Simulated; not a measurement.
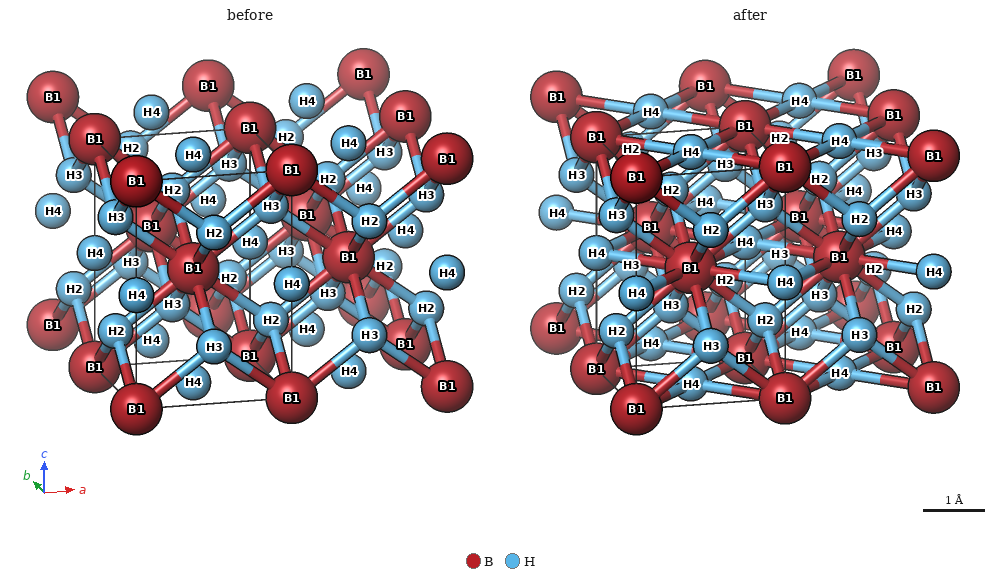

Left: a symmetric starting cell of BH3 (made from another compound by putting B in place of Sc). Right: the same structure after one change, at the same scale. Style: ball-and-stick. Shown: the conventional cell (2 times the calculation's cell), repeated 2 × 2 × 1 with one cell outlined, slightly off an axis. Lengths and directions refer to the drawn axes.

Level of theory: DFT PBE, scalar-relativistic, plane waves, PAW. (plane-wave cutoff 420 eV; k-point mesh 22 × 22 × 22; occupations gaussian; smearing width 0.1 eV; no spin polarisation)

**Which change leads from the left to the right?**

The cell is strained by +1.7 % along c and −4.3 % across it (volume −6.9 %), the atoms keeping their fractional coordinates. No relaxation follows. The starting cell wasn't computed here and needn't be at equilibrium, so the pressure needn't be due to the change alone.

**What does the change do?**

The pressure is 41.2 GPa (not all of it need come from the change, since the unchanged cell can be under pressure at this level too). The principal stresses (compression positive) are 56.4 GPa along c and 33.7 GPa across it. All forces vanish by symmetry. Near-neighbour distances before and after: B–H 1.888 → 1.806 Å, B–H 1.657 → 1.621 Å. The space group stays I4/mmm (No. 139).

Timing: the PBE single point behind this (4 atoms in its input) needed 3.9 s of wall time on one thread (processor not recorded). Command: `dft run input.yaml --threads 1 --pin off --max-ram 1331MiB --backend cpu --events-out ev --progress --plain --runs-dir out`. The program was a development build.
